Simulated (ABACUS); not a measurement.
System: zincblende HgSe, space group F-43m, 2 atoms in the primitive cell. The cell is scaled uniformly. Computed with ABACUS: PBE, SPMS ONCV 1.0 PBE, TZDP LCAO (the cutoffs set its grid) basis, no spin polarisation, no spin-orbit coupling, 7×7×7 k mesh, Fermi-Dirac smearing of 0.05 eV.

At 28.63 Å³/atom the lowest conduction level lies −0.93 eV (Γ) above the valence top at Γ.

How does this level move from 26.38 Å³/atom to 29.75 Å³/atom?

Γ falls by 0.16 eV. A straight line against ln V has a slope of −1.3 eV at Γ.

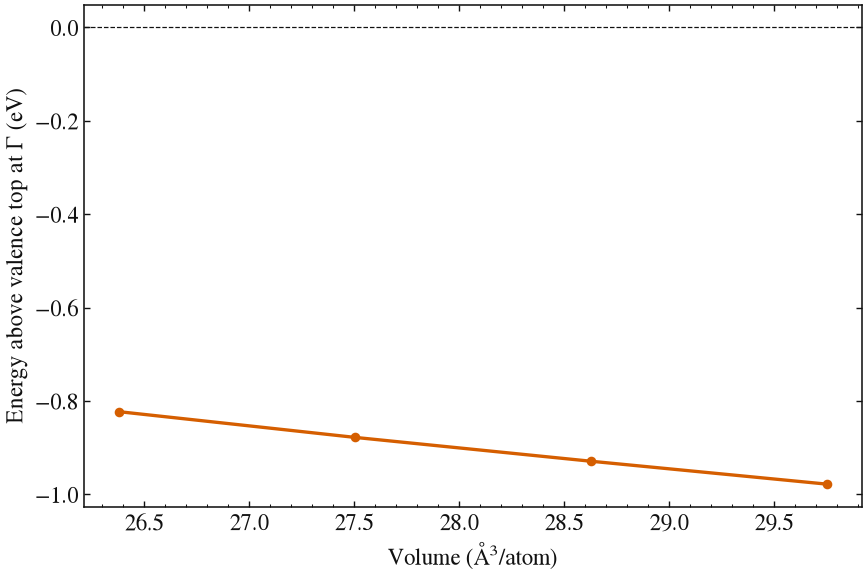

Lowest conduction level at Γ, counted from the valence-band top at Γ. A negative value at Γ means that the s-like level, then filled, lies under the p-like triplet: the bands are inverted and there is no gap.

| volume | Γ (eV) |
| --- | --- |
| 26.38 Å³/atom | −0.82 |
| 27.51 Å³/atom | −0.88 |
| 28.63 Å³/atom | −0.93 |
| 29.75 Å³/atom | −0.98 |

The atomic orbitals were generated for these runs and aren't a published set. The basis of atomic orbitals isn't converged, which shifts gaps and empty levels. Spin-orbit coupling is left out, which matters for Hg and Se.

Timing: 4 timed runs behind this (PBE equation of state; inputs of 2 atoms) needed 10 to 12 s of wall time each, on 4 MPI ranks of Intel Xeon Platinum 8488C (Sapphire Rapids). Launch command: `OMP_NUM_THREADS=1 mpirun -np 4 abacus > log`. The hosts were shared, so the times are rough.
